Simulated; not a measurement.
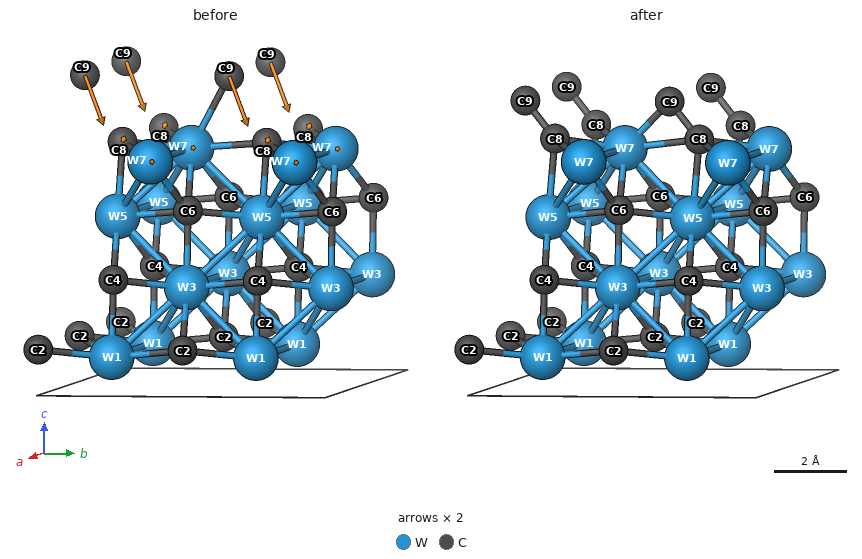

The structure of a slab of composition W₄C₅ (cut from the P-6m2 phase) before (left) and after (right) a constrained relaxation, at one scale. The orange arrows give the displacements, magnified 2 times.

A ball-and-stick model of the 2 × 2 repeat of the cell, outlined in the plane, without the vacuum, seen slightly off an axis.

Case: C put at a bridge C-W site. The slab is the (1 0 1) face of WC with C on it. 4 atoms are held fixed.

Computed with DFT PBEsol, scalar-relativistic, plane waves, PAW.

The input:
```yaml
crystal:
  lattice:
    - [2.898413667, 0.0, 0.0]
    - [-1.4492068335, 3.78100389, 0.0]
    - [0.0, 0.0, 24.9443726624]
  atoms:
    - { symbol: W, position: [0.7203625337, 0.4407250673, 0.3407582189] }
    - { symbol: C, position: [0.0070896226, 0.0141792452, 0.3533005956] }
    - { symbol: W, position: [0.4407250673, 0.8814501347, 0.4160124793] }
    - { symbol: C, position: [0.7274521563, 0.4549043126, 0.428554856] }
    - { symbol: W, position: [0.1607059435, 0.3219466716, 0.4918222017] }
    - { symbol: C, position: [0.4450950931, 0.8910281244, 0.503327095] }
    - { symbol: W, position: [0.8761111186, 0.7529317904, 0.5656420037] }
    - { symbol: C, position: [0.1807008632, 0.3617820852, 0.576867677] }
    - { symbol: C, position: [0.0284059909, 1.0573569378, 0.6498300251] }
basis:
  ecutwfc: 420
kpoints:
  mp_grid: { grid: [11, 8, 1] }
hamiltonian:
  xc: pbesol
scf:
  occupations: { method: gaussian, width: 0.1 }
output:
  forces: true
  eigenvalues: true
  write_density: true
  write_potential: true
  elf: true
  volumetric_format: npy
relax:
  adjacent_minimum: "off"
  f_tol: 0.03
  max_steps: 70
  constraints: [{ sites: [0, 1, 2, 3] }]
efield:
  axis: 3
  dipole_correction: true
  ramp_width: 0.04
```

Launched with:
```bash
dft run input.yaml --threads 2 --pin off --max-ram 5120MiB --backend cpu --events-out ev --progress --plain --runs-dir out
```

Q: Describe what moved and what it gained.

A: Over 7 geometry steps the energy falls by 3.227 eV per cell of the calculation. Largest force component left free by the constraints: 4.4 eV/Å at the start, 0.0074 eV/Å at the end. C9 moves most: 0.76 Å at 22° to the normal (−c side). Largest moves by element: C 0.76 Å, W 0.07 Å. The cell doesn't change. Some distances before and after: C8–C9 2.153 → 1.365 Å, W7–C9 2.395 → 1.955 Å, W5–C8 2.127 → 2.253 Å, W5–W7 2.854 → 2.920 Å. New near contacts form, among them: C8–C9 (2.15 → 1.37 Å). Among the angles between lasting bonds that change: W5–C8–W7 79.0° → 75.3°, W5–C6–W7 81.8° → 84.3°.

Limits of the set-up: the periodic images lie only 2.9 Å apart, so the values are limited by the cell's size.

Run time: the PBEsol relaxation behind this (9 atoms in its input) needed 4.2 min (wall time) on 2 threads of Intel Xeon Platinum 8259CL (Skylake/Cascade Lake), with a peak memory of 0.87 GiB. The host was shared, and the program was a development build.
